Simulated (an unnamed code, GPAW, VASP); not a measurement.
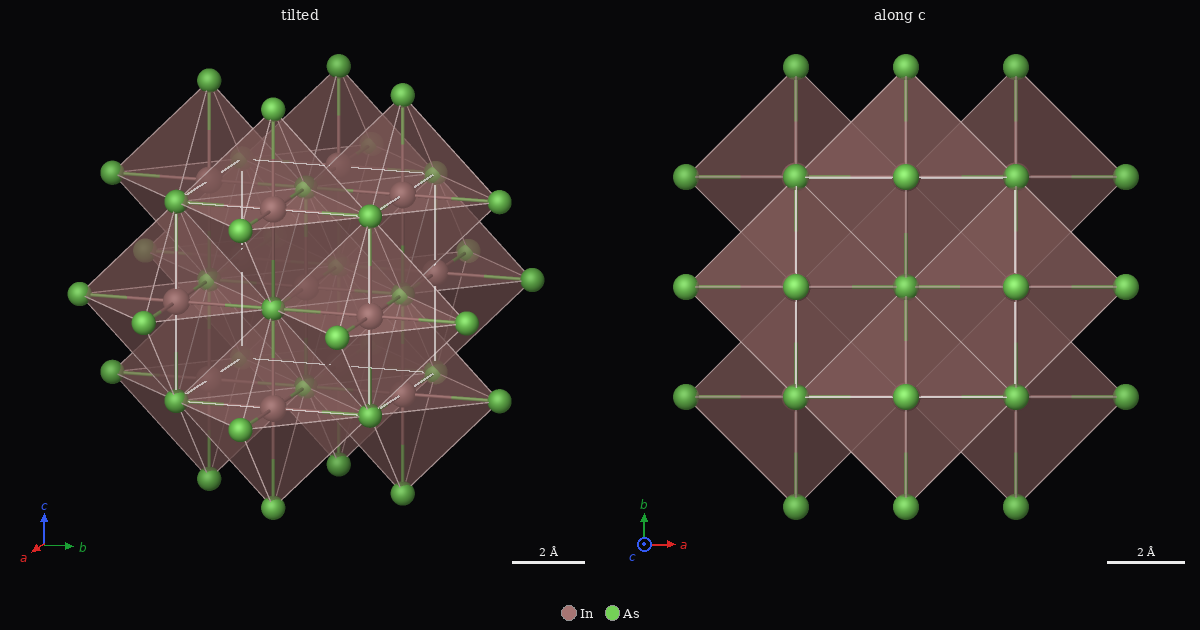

InAs, rock salt (NaCl type), space group Fm-3m (No. 225), a = 5.755 Å, b = 5.755 Å, c = 5.755 Å, α = 90.00°, β = 90.00°, γ = 90.00° (23.82 Å³/atom). The structure above is drawn in polyhedral style and viewed slightly off an axis and along the c axis. The conventional unit cell is drawn as a box. Some neighbours outside the box are added. The cell is a structure listed in the Materials Project. Other forms of this composition are known.

The cell was scaled uniformly, at fixed shape and fractional positions, in four programs or potential sets. Alike in all runs: functional PBE; k mesh 8 × 8 × 8 on the run's cell of 2 atoms; occupations fermi-dirac, width 0.05 eV; no spin polarisation; no spin-orbit coupling.

Energies from the unnamed code (unnamed-code PAW soft_1):

```tsv
volume (Å³/atom)	E − E(lowest point) (meV/atom)
22.392	17.76
22.868	7.45
23.344	1.70
23.821	0.00
24.297	1.91
24.774	7.03
25.250	14.99
```

### What equilibrium volume and bulk modulus do these points give?

V0 = 23.80 Å³/atom (a0 = 5.753 Å), B0 = 60.9 GPa and B0′ = 4.9. V0 lies 0.1 % below the volume of the cell as given.

The same fit in all programs:

```tsv
program	V0 (Å³/atom)	a0 (Å)	B0 (GPa)	B0′
unnamed code (unnamed-code PAW soft_1)	23.80	5.753	60.9	4.9
unnamed-code LAPW (all-electron)	?	?	?	?
VASP (PBE potentials, release 64 In_d, As)	23.83	5.756	60.9	4.9
GPAW (PAW data 1.2.1)	23.71	5.746	61.6	4.9
```

### Estimate the row of unnamed-code LAPW (all-electron).

V0 = 23.80 Å³/atom, a0 = 5.753 Å, B0 = 60.8 GPa and B0′ = 4.9. The other rows span 23.71 to 23.83 Å³/atom and 60.9 to 61.6 GPa.

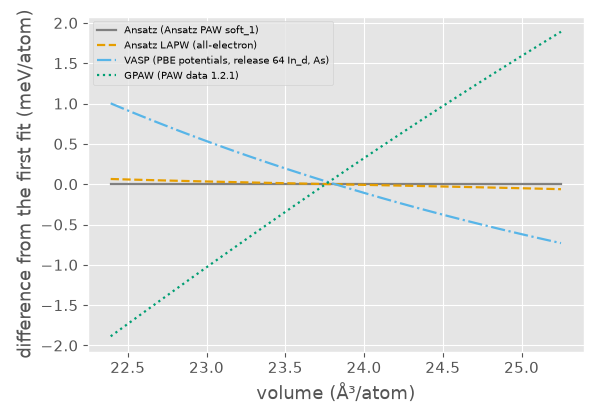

Each fitted curve, counted from its own minimum, less that of the unnamed code (unnamed-code PAW soft_1). With one functional throughout, the spread comes from potentials, basis sets and numerical settings; B0′ is uncertain by a few tenths over so narrow a range.

Wall times with 2 atoms in the input: PBE equation of state in the unnamed code (2 runs), 11 to 41 s each on one thread. Each time covers all that its run computed. The hosts were shared with other jobs. The unnamed code was a development build.
